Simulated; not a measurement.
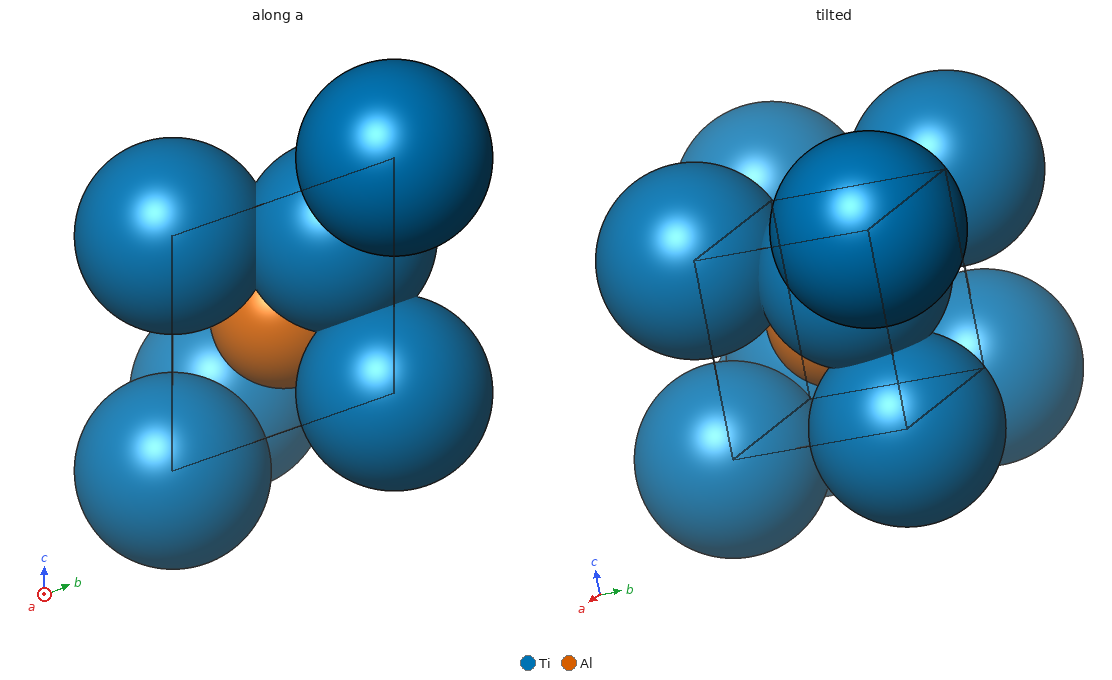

View along the a axis and slightly off an axis, drawn as a space-filling model. Thin lines show the simulation cell, with boundary atoms drawn in all their periodic places.

Input for the calculation:
```yaml
crystal:
  lattice:
    - [0.0, 3.0927504405, 3.0927504405]
    - [3.0927504405, 0.0, 3.0927504405]
    - [3.0927504405, 3.0927504405, 0.0]
  atoms:
    - { symbol: Ti, position: [0.75, 0.75, 0.75], spin: 0.22 }
    - { symbol: Ti, position: [0.25, 0.25, 0.25], spin: 0.22 }
    - { symbol: Ti, position: [0.0, 0.0, 0.0], spin: 0.96 }
    - { symbol: Al, position: [0.5, 0.5, 0.5] }
basis:
  ecutwfc: 420
kpoints:
  mp_grid: { grid: [12, 12, 12] }
hamiltonian:
  xc: pbesol
scf:
  occupations: { method: gaussian, width: 0.1 }
output:
  forces: true
  stress: true
  eigenvalues: true
  populations: true
magnetization:
  spin_polarized: true
```
Run as:
```sh
dft run input.yaml --threads 1 --pin off --max-ram 2560MiB --backend cpu --events-out ev --progress --plain --runs-dir out
```

Calculation details: DFT PBEsol, scalar-relativistic, plane waves, PAW; a kinetic-energy cutoff of 420 eV, a 12×12×12 grid in reciprocal space, Gaussian smearing of 0.1 eV, collinear spins.

### Is the electronic structure metallic or gapped?

No gap: in this calculation bands cross the Fermi level.

### State the hydrostatic pressure.

The computed pressure is 13.0 GPa (compressed: it would expand).

### Is there any magnetisation?

Yes: the net moment is 1.3 μB and the absolute magnetisation 1.3 μB for the cell drawn.

Provenance: a structure listed in the Materials Project. The cell was then strained or its atoms displaced on purpose. It was the input of a calculation with the program.

At this level of theory the cell isn't at rest (compressed, at 13 GPa), so its distances can differ from those at equilibrium, the more so the softer the solid, and its magnetic state may change on relaxation.

The PBEsol single point behind this (4 atoms in its input) took 44 s on one thread of Intel Xeon at 2.5 GHz (Skylake/Cascade Lake), with a peak memory of 0.51 GiB. The host was shared, and the program was a development build.
